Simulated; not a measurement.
## A point defect in Ga2O3: an electron-density study

Supercell: a = 7.31 Å, b = 7.31 Å, c = 7.31 Å, α = 86.29°, β = 86.29°, γ = 86.29°.

Level of theory: DFT PBE, scalar-relativistic, plane waves, PAW.

Core electrons are frozen (PAW), so the maps are meaningful between the atoms, not at the nuclei.

### 1. The defect

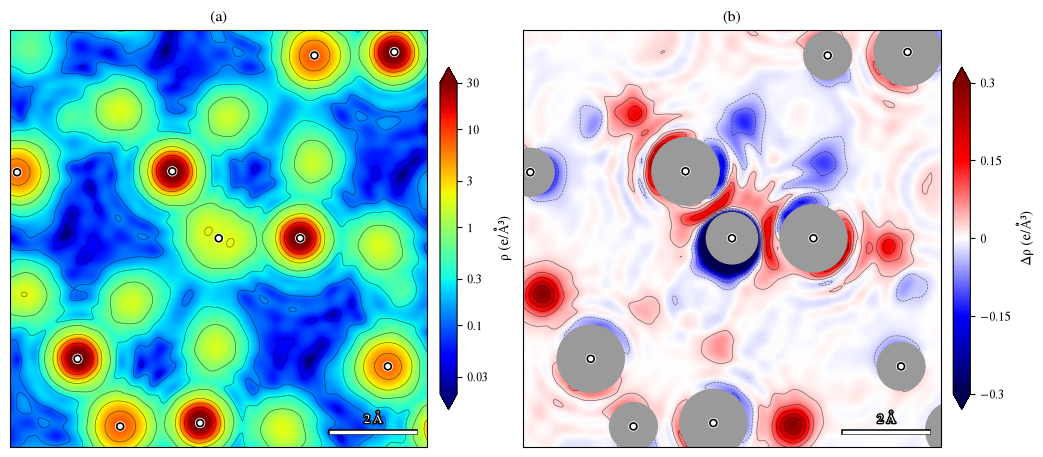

A point defect in Ga2O3, in a 40-site supercell (relaxed): (a) valence pseudo-density and (b) its difference from the perfect crystal, on a plane through the defect site (centre) and two of its neighbours; periodic copies of the defect may show near the edges. Circles mark nuclei; grey discs cover the cores in (b).

Host space group R-3c; k mesh 3×3×3, Gaussian smearing of 0.05 eV; spin-polarised. The host cell comes from a database of computed structures, not from a measurement. Periodic copies of the defect are only 7.3 Å apart, so its states may overlap. The defect started at one place with small seeded moments; other sites and spin states weren't tried.

Q: Which defect is it: C on an oxygen site, interstitial Li or a gallium vacancy?

A: C on an oxygen site: the site holds an atom whose density differs from that of its host twins. Counted by group (filled d shells left out), the cell holds 2 valence electrons fewer than the perfect one.

### 2. Spin

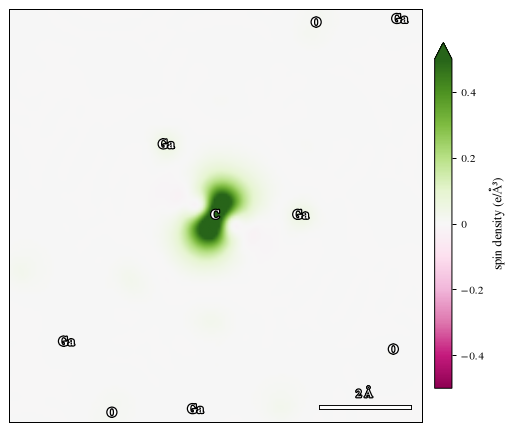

C on an oxygen site in Ga2O3 (40-site supercell, relaxed). Spin density (up less down): a map on a plane through the defect site (centre) and two of its neighbours; periodic copies of the defect may show near the edges.

Q: How large is the moment, and where does it sit?

A: The supercell carries 2.0 μB.
The unpaired spin is localised: about 95 % of it stands above the even share that like atoms far from the site hold, and about 70 % lies on the five atoms within 2.2 Å of the site, out of 40. The largest shares are on the C atom at the site (65 %).
Shares are sums over atomic cells sized by the Bader volumes, so neighbours' cells catch the tails of the central atom's orbitals, and their own moments can be near zero or opposite.

### 3. States near the Fermi level

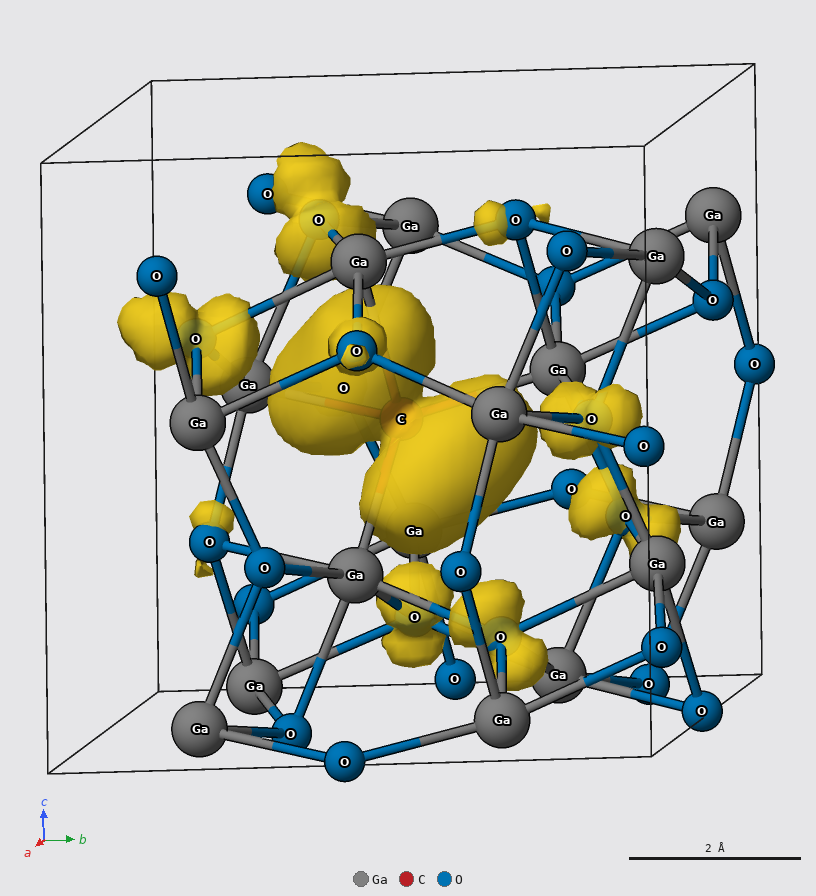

C on an oxygen site in Ga2O3 (40-site supercell, relaxed). Density of the Kohn–Sham states between +0.33 and +0.58 eV from the Fermi level (set midway between the highest filled and lowest empty level), scaled to one electron: yellow surface at 0.015 1/Å³, in the supercell (defect at the centre) seen slightly off an axis.

Q: Describe this state.

A: The state is localised: about 85 % of it stands above the even share that like atoms far from the site hold, and about 60 % lies on the five atoms within 2.2 Å of the site, out of 40. The largest shares are on the C atom at the site (45 %) and two O atoms 2.7 Å from the site (15 % together). Shares are sums over atomic cells sized by the Bader volumes. Projected on a minimal set of atomic orbitals, a measure other than the cells, its character is C 2p (50 %), O 2p (35 %) and Ga 4p (10 %). The window holds 1 spin-orbital, empty, all of one spin. The perfect supercell's gap on this k mesh is 2.8 eV (semilocal functionals narrow gaps, and a coarse mesh can miss the band edges).

### 4. Another window

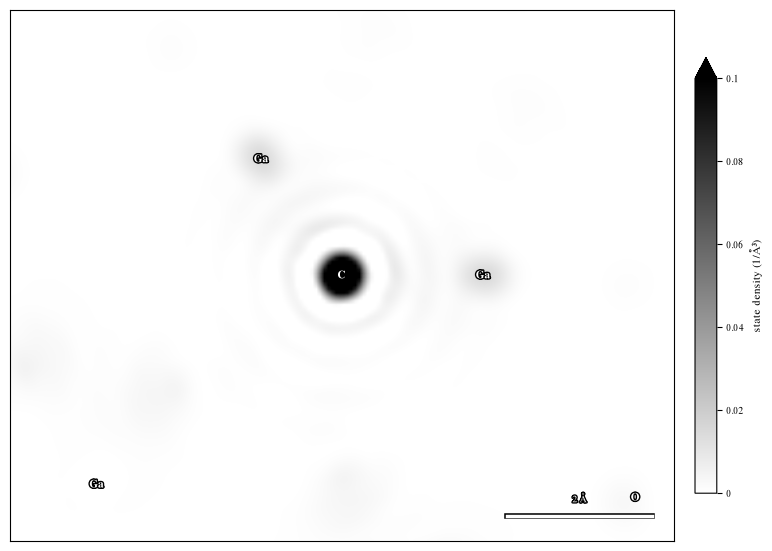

C on an oxygen site in Ga2O3 (40-site supercell, relaxed). Density of the Kohn–Sham states between +1.01 and +1.29 eV from the Fermi level (set midway between the highest filled and lowest empty level), scaled to one electron: a map on a plane through the defect site (centre) and two of its neighbours; periodic copies of the defect may show near the edges.

Q: Describe this state.

A: The state is localised: about 90 % of it stands above the even share that like atoms far from the site hold, and about 65 % lies on the five atoms within 2.2 Å of the site, out of 40. The largest shares are on the C atom at the site (55 %) and two O atoms 2.8 Å from the site (10 % together). Shares are sums over atomic cells sized by the Bader volumes. Projected on a minimal set of atomic orbitals, a measure other than the cells, its character is C 2p (60 %), O 2p (20 %) and Ga 4p (10 %). The window holds 1 spin-orbital, empty, all of one spin. The perfect supercell's gap on this k mesh is 2.8 eV (semilocal functionals narrow gaps, and a coarse mesh can miss the band edges).

### 5. Changing the charge

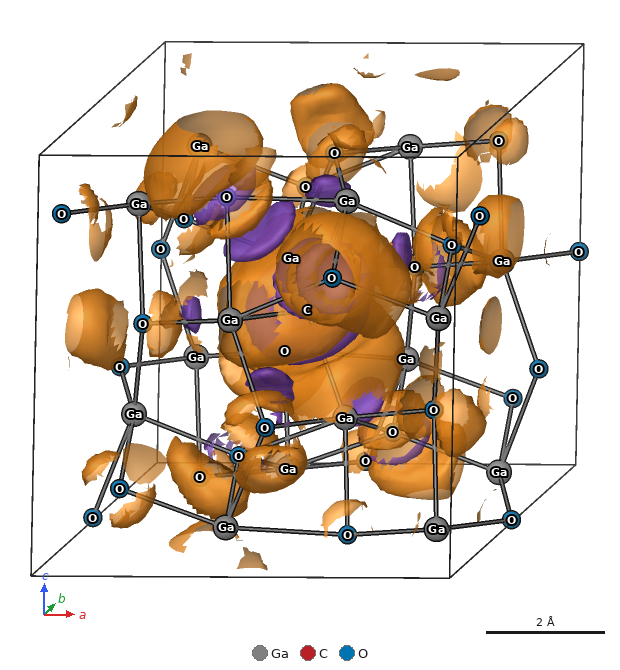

C on an oxygen site in Ga2O3 (40-site supercell, charge −1 at the neutral defect's positions). Change of density from the neutral defect, for each electron added, positive where density is gained: orange surfaces at +0.005 and purple ones at −0.005 1/Å³, in the supercell (defect at the centre) seen slightly off an axis (the regions close to the nuclei are left out). Cores are masked to 0.8 Å (Ga), 0.6 Å (C) and 0.6 Å (O).

Host space group R-3c; k mesh 3×3×3, Gaussian smearing of 0.05 eV; spin-polarised; the charge is compensated by a uniform background, with no correction for the cell's size. The host cell comes from a database of computed structures, not from a measurement. Periodic copies of the defect are only 7.3 Å apart, so its states may overlap. The defect started at one place with small seeded moments; other sites and spin states weren't tried.

Q: Where does the charge come from or go?

A: The map is the change of the whole density, so it holds the host's screening as well as the carrier: about 35 % of it stands above the even share that like atoms far from the site hold, and about 30 % lies on the five atoms within 2.2 Å of the site, out of 40. The largest shares are on the C atom at the site (20 %).
Shares are sums over atomic cells sized by the Bader volumes.
The moment goes from 2.0 to 1.0 μB.
The moment changes by about one μB, so the electron added is of one spin; this alone doesn't say whether it belongs to the defect or to a host band.

Run times: 4.7 min (neutral defect), 6.9 s (perfect supercell), 2.4 min (state densities) and 4.8 min (charged defect), on 4 threads of Intel(R) Xeon(R) Platinum 8259CL CPU @ 2.50GHz (Skylake/Cascade Lake), on a shared host.
